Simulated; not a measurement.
## Sr3GaO4F: geometry relaxation (part 1 of 2)

System: Sr3GaO4F (18 atoms in the cell).
Method: DFT, PBE, plane-wave PAW, default files, scalar-relativistic, no spin polarisation.

The structure derives from a Materials Project entry. It belongs to a series of runs on one base structure; here: ions relaxed at fixed cell.

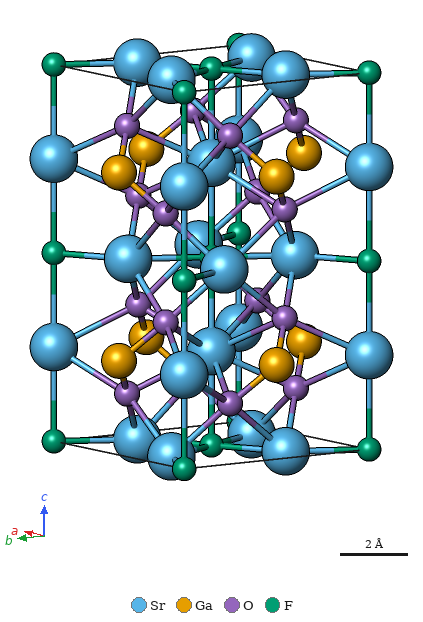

The starting structure (ball-and-stick view of the cell 2 times as large as that of the calculation, set on its symmetry axes, seen at an oblique angle).

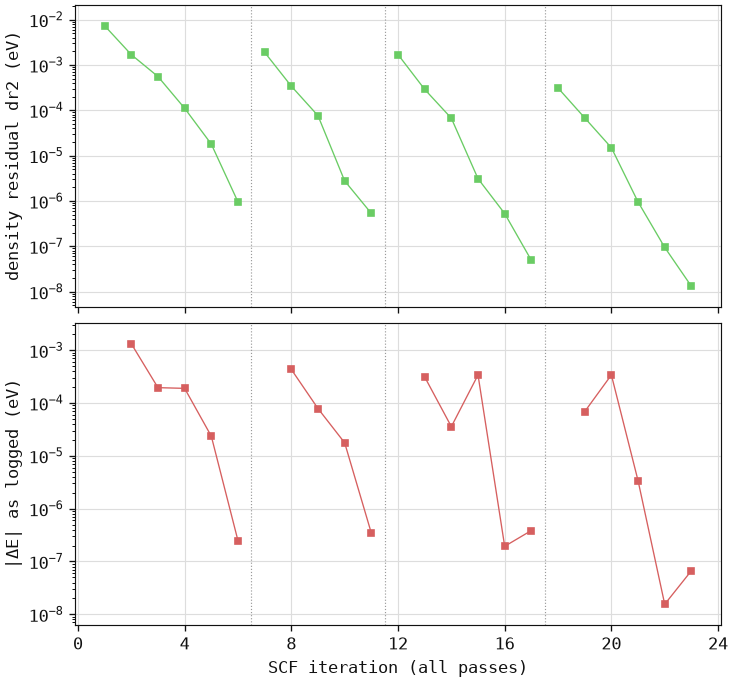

Convergence of the self-consistent field: density residual dr2 and size of the energy change against the SCF iteration. The dotted lines part the SCF passes of the relaxation: geometry steps, rejected trials and re-solves on a re-selected basis. The passes take 6, 5, 6 and 6 iterations.

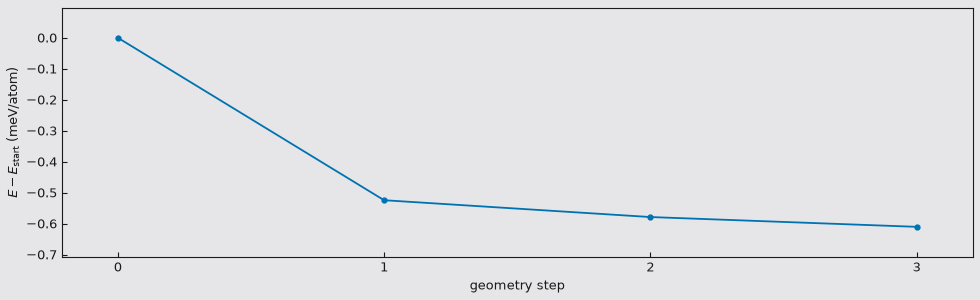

Progress of the relaxation, step by step (the first geometry is step 0 here and step 1 in the log). The largest moves, 0.010 Å, are those of 8 atoms (O9, O10, O11, O12 and others). By element the largest moves are O 0.010 Å, Sr 0.003 Å. F and Ga stay in place. The cell doesn't change. Among the contacts that change: Sr1–O11 2.425 → 2.413 Å, Ga7–O12 1.859 → 1.869 Å. The space group stays I4/mcm (No. 140). The energy falls by 0.6 meV per atom in 3 geometry steps. Largest force component: 0.17 eV/Å at the start, 0.0017 eV/Å at the end. (Atoms are counted from 1 in the order of the input.)

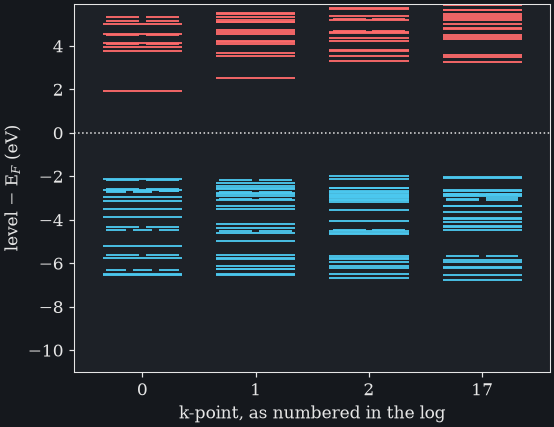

Kohn–Sham levels near the Fermi level (dotted) at the few k-points that the log prints; levels within 0.02 eV of each other stand side by side. Among these points the highest filled and lowest empty levels are 3.93 eV apart, which is the gap on the mesh.

These pictures come from the run below.

Input
```yaml
crystal:
  lattice:
    - [-3.38532888, 3.38532888, 5.70103344]
    - [3.38532888, -3.38532888, 5.70103344]
    - [3.38532888, 3.38532888, -5.70103344]
  atoms:
    - { symbol: Sr, position: [0.833773285, 0.333773285, 0.16754657] }
    - { symbol: Sr, position: [0.333773285, 0.166226715, 0.5] }
    - { symbol: Sr, position: [0.666226715, 0.833773285, 0.5] }
    - { symbol: Sr, position: [0.166226715, 0.666226715, 0.83245343] }
    - { symbol: Sr, position: [0.25, 0.25, 0.0] }
    - { symbol: Sr, position: [0.75, 0.75, 0.0] }
    - { symbol: Ga, position: [0.75, 0.25, 0.5] }
    - { symbol: Ga, position: [0.25, 0.75, 0.5] }
    - { symbol: O, position: [0.49649916, 0.99649916, 0.20394762] }
    - { symbol: O, position: [0.20744846, 0.70744846, 0.20394762] }
    - { symbol: O, position: [0.50350084, 0.00350084, 0.79605238] }
    - { symbol: O, position: [0.00350084, 0.20744846, 0.5] }
    - { symbol: O, position: [0.70744846, 0.50350084, 0.5] }
    - { symbol: O, position: [0.99649916, 0.79255154, 0.5] }
    - { symbol: O, position: [0.29255154, 0.49649916, 0.5] }
    - { symbol: O, position: [0.79255154, 0.29255154, 0.79605238] }
    - { symbol: F, position: [0.5, 0.5, 0.0] }
    - { symbol: F, position: [0.0, 0.0, 0.0] }
kpoints:
  mp_grid: { grid: [5, 5, 5] }
scf:
  occupations: { method: fermi_dirac, width: 0.02 }
hamiltonian:
  xc: pbe
  pseudopotentials: { kind: paw }
output:
  forces: true
  stress: true
  populations: true
  efg:
    quadrupole_moments_barn: { Sr: 0.305, Ga: 0.107, O: -0.02558 }
    contact_densities: true
relax:
  f_tol: 0.02
  max_steps: 60
```

Command:
```bash
dft run input.yaml --threads 1 --pin off --max-ram 3072MiB --backend cpu --events-out ev --progress --plain --runs-dir out
```

The program's output
```
Warning: output.stress: scf.convergence.dr2_threshold = 1e-7 eV (the SCF's general default) is looser than the 1.8e-9 eV advised for a printed stress (1e-10 eV for each atom of the cell: 18). What an SCF threshold leaves in a stress goes as its square root, and in the free energy as the threshold itself, and one threshold admits the most on a small cell: of the crystals measured, under no hybrid functional and no lock of the moments, on runs that ended without the residual-converged pass, on stresses that held no estimate of that error, the worst erred by over 100 MPa in a component at 1e-7 eV an atom and by under 5 at 1e-10. Every solve of this run answers to scf.convergence.dr2_threshold, and the tensor of one is reported: a single SCF on the reported geometry and on this run's grids (its basis.xc_grid and basis.ecutrho_ratio typed), with scf.convergence.dr2_threshold at 1.8e-9 eV or tighter, prints it and tightens no other solve. Else set scf.convergence.dr2_threshold to 1.8e-9 eV or tighter. The threshold is an SCF's pass mark: one that does not reach it within its budget of iterations ends unconverged, or closes short of it on a stop that the run arms, and scf.convergence.dr2_threshold's page says what that costs each kind of run
Sr: output.efg is read without spin–orbit coupling, which moves field gradients at and beside such atoms by some per cent and up to a factor of two; PAW files take it under magnetization.noncollinear and magnetization.spin_orbit
Engine: dft, x86_64-unknown-linux-gnu
Pseudopotentials: kind: paw
Pseudopotential: Sr, paw, valence charge 10, recommended cutoff 420 eV (normal), Sr.paw
Pseudopotential: Ga, paw, valence charge 13, recommended cutoff 420 eV (normal), Ga.paw
Pseudopotential: O, paw, valence charge 6, recommended cutoff 420 eV (normal), O.paw
Pseudopotential: F, paw, valence charge 7, recommended cutoff 420 eV (normal), F.paw
Functional definition: PBE
  parameter kappa = 0.804
  parameter beta = 0.06672455060314922
  exchange = pbe_x(kappa = kappa, mu = beta*pi^2/3)
  correlation = pbe_c(beta = beta)
Crystal: 18 atoms, lattice volume = 261.346 Å³
Basis set: ecut = 420 eV, 5127 PW (Γ), exchange–correlation on 100×100×100 points (8 copies of the dense FFT grid, shifted against one another)
Bands: 92, of which v1, the nominal top of the filled ones, is band 74 counted from 1 (73 counted from 0)
Symmetry: 16 space group operations
Space group: I4/mcm (ITA 140), of the structure as read, at distance tolerance 6.4e-5 Å
k-points: 18 of 125
Non-local potential: Sr, projectors of the file, l = 0: 3, l = 1: 2, l = 2: 2
Non-local potential: Ga, projectors of the file, l = 0: 2, l = 1: 2, l = 2: 3, l = 3: 1
Non-local potential: O, projectors of the file, l = 0: 2, l = 1: 2, l = 2: 1
Non-local potential: F, projectors of the file, l = 0: 2, l = 1: 2, l = 2: 1
PAW form: soft (Blöchl's): semilocal exchange-correlation on the pseudo side does not see the compensation charge
PAW one-centre angular grid: Sr, 110 points (default); XC on 64 Gauss nodes
PAW one-centre angular grid: Ga, 590 points (default); XC on 64 Gauss nodes
PAW one-centre angular grid: O, 110 points (default); XC on 64 Gauss nodes
PAW one-centre angular grid: F, 110 points (default); XC on 64 Gauss nodes
Initial density: superposition of atomic densities (neutral atoms: chi_scale 0, normalization atom), corrected by the library's trained network
Initial wavefunctions: pseudopotential atomic-orbital guess
Functional: x = pbe(κ = 0.804, μ = 0.2195149727645171), c = pbe(β = 0.06672455060314922)
SCF iter   1: F=—  HF=-35011.584796 eV  |F-HF|=—  |Δ(HF+E_count)|=         —  Δρ=1.68e-3  dr2=7.33e-3  ethr=1.77e-3  ⟨swp⟩=9.5  Hψ=9044  notcnv=0  defer=50
preconditioner: auto → Resta (q_TF=auto, 2.482 Å⁻¹)  ε∞=3.8  [insulator: Δε(μ)=3.947 eV  Ē_g=15.909 eV  σ=0.020 eV  W_gap=1.00  n_scr=60 (ndim 8)  ℏωp=26.8 eV  f_vac=0.000  D(μ)=0.00/eV (n_scr^D=0)  ε∞_Penn≈3.8]
SCF iter   2: F=—  HF=-35011.586127 eV  |F-HF|=—  |Δ(HF+E_count)|=   1.33e-3  Δρ=9.06e-4  dr2=1.69e-3  ethr=4.95e-6  ⟨swp⟩=2.8  Hψ=3605  notcnv=0  defer=201
SCF iter   3: F=—  HF=-35011.586323 eV  |F-HF|=—  |Δ(HF+E_count)|=   1.96e-4  Δρ=3.80e-4  dr2=5.56e-4  ethr=1.14e-6  ⟨swp⟩=2.0  Hψ=2675  notcnv=0  defer=201
SCF iter   4: F=—  HF=-35011.586513 eV  |F-HF|=—  |Δ(HF+E_count)|=   1.90e-4  Δρ=2.01e-4  dr2=1.11e-4  ethr=3.75e-7  ⟨swp⟩=2.0  Hψ=2675  notcnv=0  defer=201
SCF iter   5: F=—  HF=-35011.586489 eV  |F-HF|=—  |Δ(HF+E_count)|=   2.36e-5  Δρ=8.13e-5  dr2=1.80e-5  ethr=7.52e-8  ⟨swp⟩=2.0  Hψ=2674  notcnv=0  defer=201
SCF iter   6: F=-35011.586489 eV  HF=-35011.586489 eV  |F-HF|=6.26e-8  |Δ(HF+E_count)|=   2.48e-7  Δρ=1.86e-5  dr2=9.56e-7  ethr=6.76e-9  ⟨swp⟩=4.6  Hψ=5367  notcnv=0
SCF 1 converged in 6 iterations: F = -35011.586489 eV  dr2 = 9.56e-7
  greatest PAW one-centre occupation: 0.996 electrons in one spin orbital (limit 2), on the Ga atom at site 7 (counted from 0), in its partial waves of l = 2
relax step   1: F+E_penalty+E_count = -35011.58648949 eV  Δ(F+E_penalty+E_count) = +0.000e0 eV  max|allowed force component| = 1.719e-1 eV/Å  Δτ_max = 0.0000 Å  (6 SCF iters, dr2 threshold 1.00e-5 eV, accepted)
Initial density: handed on by an earlier stage of this run
Initial wavefunctions: those handed on with the density
iter 1 solved again at ethr=1.19e-6 eV; its pass at ethr=3.10e-3 eV (dr2=1.76e-3 eV) is discarded
SCF iter   1: F=—  HF=-35011.596461 eV  |F-HF|=—  |Δ(HF+E_count)|=         —  Δρ=9.14e-4  dr2=1.90e-3  ethr=1.19e-6  ⟨swp⟩=2.3  Hψ=4854  notcnv=0  defer=209
preconditioner: auto → Resta (q_TF=auto, 2.482 Å⁻¹)  ε∞=3.8  [insulator: Δε(μ)=3.925 eV  Ē_g=15.900 eV  σ=0.020 eV  W_gap=1.00  n_scr=60 (ndim 8)  ℏωp=26.8 eV  f_vac=0.000  D(μ)=0.00/eV (n_scr^D=0)  ε∞_Penn≈3.8]
SCF iter   2: F=—  HF=-35011.596027 eV  |F-HF|=—  |Δ(HF+E_count)|=   4.34e-4  Δρ=3.75e-4  dr2=3.41e-4  ethr=1.19e-6  ⟨swp⟩=2.0  Hψ=2060  notcnv=0  defer=209
SCF iter   3: F=—  HF=-35011.595949 eV  |F-HF|=—  |Δ(HF+E_count)|=   7.88e-5  Δρ=1.73e-4  dr2=7.62e-5  ethr=2.30e-7  ⟨swp⟩=2.7  Hψ=2455  notcnv=0  defer=209
SCF iter   4: F=—  HF=-35011.595931 eV  |F-HF|=—  |Δ(HF+E_count)|=   1.77e-5  Δρ=3.76e-5  dr2=2.78e-6  ethr=5.15e-8  ⟨swp⟩=2.0  Hψ=2395  notcnv=0  defer=209
SCF iter   5: F=-35011.595930 eV  HF=-35011.595931 eV  |F-HF|=1.01e-6  |Δ(HF+E_count)|=   3.45e-7  Δρ=1.56e-5  dr2=5.34e-7  ethr=1.25e-9  ⟨swp⟩=5.0  Hψ=5999  notcnv=0
SCF 2 converged in 5 iterations: F = -35011.595930 eV  dr2 = 5.34e-7
relax step   2: F+E_penalty+E_count = -35011.59593023 eV  Δ(F+E_penalty+E_count) = -9.441e-3 eV  max|allowed force component| = 5.356e-2 eV/Å  Δτ_max = 0.0066 Å  (5 SCF iters, dr2 threshold 1.85e-6 eV, accepted)
SCF iter   1: F=—  HF=-35011.597598 eV  |F-HF|=—  |Δ(HF+E_count)|=         —  Δρ=9.45e-4  dr2=1.70e-3  ethr=1.57e-5  ⟨swp⟩=4.4  Hψ=3611  notcnv=0  defer=210
preconditioner: auto → Resta (q_TF=auto, 2.482 Å⁻¹)  ε∞=3.8  [insulator: Δε(μ)=3.923 eV  Ē_g=15.902 eV  σ=0.020 eV  W_gap=1.00  n_scr=60 (ndim 8)  ℏωp=26.8 eV  f_vac=0.000  D(μ)=0.00/eV (n_scr^D=0)  ε∞_Penn≈3.8]
SCF iter   2: F=—  HF=-35011.597285 eV  |F-HF|=—  |Δ(HF+E_count)|=   3.13e-4  Δρ=3.96e-4  dr2=2.90e-4  ethr=1.15e-6  ⟨swp⟩=2.0  Hψ=2448  notcnv=0  defer=210
SCF iter   3: F=—  HF=-35011.597249 eV  |F-HF|=—  |Δ(HF+E_count)|=   3.58e-5  Δρ=1.87e-4  dr2=6.70e-5  ethr=1.96e-7  ⟨swp⟩=2.0  Hψ=2378  notcnv=0  defer=210
SCF iter   4: F=—  HF=-35011.596908 eV  |F-HF|=—  |Δ(HF+E_count)|=   3.41e-4  Δρ=3.59e-5  dr2=3.11e-6  ethr=4.53e-8  ⟨swp⟩=2.0  Hψ=2628  notcnv=0  defer=210
SCF iter   5: F=—  HF=-35011.596908 eV  |F-HF|=—  |Δ(HF+E_count)|=   1.94e-7  Δρ=1.77e-5  dr2=5.29e-7  ethr=2.10e-9  ⟨swp⟩=2.0  Hψ=2648  notcnv=0  defer=210
SCF iter   6: F=-35011.596908 eV  HF=-35011.596908 eV  |F-HF|=1.88e-8  |Δ(HF+E_count)|=   3.86e-7  Δρ=5.16e-6  dr2=4.92e-8  ethr=6.76e-11  ⟨swp⟩=5.0  Hψ=6325  notcnv=0
SCF 3 converged in 6 iterations: F = -35011.596908 eV  dr2 = 4.92e-8
relax step   3: F+E_penalty+E_count = -35011.59690791 eV  Δ(F+E_penalty+E_count) = -9.777e-4 eV  max|allowed force component| = 2.296e-2 eV/Å  Δτ_max = 0.0071 Å  (6 SCF iters, accepted)
SCF iter   1: F=—  HF=-35011.597891 eV  |F-HF|=—  |Δ(HF+E_count)|=         —  Δρ=3.74e-4  dr2=3.11e-4  ethr=2.54e-6  ⟨swp⟩=3.2  Hψ=3883  notcnv=0  defer=210
preconditioner: auto → Resta (q_TF=auto, 2.482 Å⁻¹)  ε∞=3.8  [insulator: Δε(μ)=3.929 eV  Ē_g=15.907 eV  σ=0.020 eV  W_gap=1.00  n_scr=60 (ndim 8)  ℏωp=26.8 eV  f_vac=0.000  D(μ)=0.00/eV (n_scr^D=0)  ε∞_Penn≈3.8]
SCF iter   2: F=—  HF=-35011.597822 eV  |F-HF|=—  |Δ(HF+E_count)|=   6.89e-5  Δρ=1.71e-4  dr2=6.82e-5  ethr=2.10e-7  ⟨swp⟩=2.0  Hψ=2575  notcnv=0  defer=210
SCF iter   3: F=—  HF=-35011.597481 eV  |F-HF|=—  |Δ(HF+E_count)|=   3.41e-4  Δρ=8.30e-5  dr2=1.50e-5  ethr=4.61e-8  ⟨swp⟩=2.1  Hψ=2578  notcnv=0  defer=210
SCF iter   4: F=—  HF=-35011.597477 eV  |F-HF|=—  |Δ(HF+E_count)|=   3.40e-6  Δρ=2.04e-5  dr2=9.56e-7  ethr=1.01e-8  ⟨swp⟩=2.0  Hψ=2485  notcnv=0  defer=210
SCF iter   5: F=—  HF=-35011.597477 eV  |F-HF|=—  |Δ(HF+E_count)|=   1.55e-8  Δρ=7.45e-6  dr2=9.50e-8  ethr=6.76e-11  ⟨swp⟩=3.9  Hψ=6897  notcnv=0
SCF iter   6: F=-35011.597477 eV  HF=-35011.597477 eV  |F-HF|=2.29e-9  |Δ(HF+E_count)|=   6.68e-8  Δρ=2.54e-6  dr2=1.32e-8  ethr=6.42e-11  ⟨swp⟩=4.0  Hψ=5246  notcnv=0
SCF 4 converged in 6 iterations: F = -35011.597477 eV  dr2 = 1.32e-8
relax step   4: F+E_penalty+E_count = -35011.59747734 eV  Δ(F+E_penalty+E_count) = -5.694e-4 eV  max|allowed force component| = 1.747e-3 eV/Å  Δτ_max = 0.0037 Å  (6 SCF iters, accepted)
NSCF: frozen V_eff on 18 k-points
the band table was solved once a step of the walk had ended and its energy, with any forces and stress, was formed, with the checks that follow a solve (8842 applications of the Hamiltonian). They found nothing against the state; the energy, forces and stress were not computed again (output.eigenvalues in the input reference)
SCF converged after 6 iterations
Free energy (F): -35011.597477 eV
Harris-Foulkes:  -35011.597477 eV  (|F-HF|=2.29e-9)
Internal energy: -35011.597477 eV  (E = F + TS)
E sigma→0 (E₀):  -35011.597477 eV
Fermi energy:    10.054132 eV
--- Per-component energies (eV) ---
  E_band       = -431.631613
  E_kinetic    = 3533.038766
  E_local      = -11063.599770  (includes V_loc(G=0)·N_el)
  E_nonlocal   = 2605.622485
  E_hartree    = 4029.918609
  E_xc         = -1939.984008
  E_vxc        = -2062.469057  (∫ρ·V_xc dr)
  E_paw        = -21822.761160  (= ΣΔE_a)
  E_vpaw       = -1504.081369  (= ΣTr[D̂ρ^β])
  E_aug_tail   = 0.023085  (compensation charges beyond the density's cutoff)
  E_ewald      = -10353.855485
  E_smearing   = -0.000000  (= −TS)
  E_closure    = -0.000000  (closes the sum)
  Σ components = -35011.597477   (vs F -35011.597477, Δ=0.00e0)
--- Forces (eV/Å), atoms counted from 1 ---
  atom   1  Sr     0.00106453     0.00106453     0.00000000
  atom   2  Sr    -0.00106453     0.00106453     0.00000000
  atom   3  Sr     0.00106453    -0.00106453     0.00000000
  atom   4  Sr    -0.00106453    -0.00106453     0.00000000
  atom   5  Sr     0.00000000     0.00000000     0.00000000
  atom   6  Sr    -0.00000000     0.00000000     0.00000000
  atom   7  Ga    -0.00000000     0.00000000     0.00000000
  atom   8  Ga    -0.00000000    -0.00000000     0.00000000
  atom   9  O      0.00066238     0.00066238     0.00174681
  atom  10  O      0.00066238     0.00066238    -0.00174681
  atom  11  O     -0.00066238    -0.00066238    -0.00174681
  atom  12  O      0.00066238    -0.00066238    -0.00174681
  atom  13  O     -0.00066238     0.00066238    -0.00174681
  atom  14  O     -0.00066238     0.00066238     0.00174681
  atom  15  O      0.00066238    -0.00066238     0.00174681
  atom  16  O     -0.00066238    -0.00066238     0.00174681
  atom  17  F      0.00000000    -0.00000000     0.00000000
  atom  18  F      0.00000000     0.00000000     0.00000000
  max |Σ_I F_I| component: 3.90e-18 eV/Å
```

Cost: the run behind this (18 atoms in its input) needed 85 s on one thread (processor not recorded). The program was a development build.
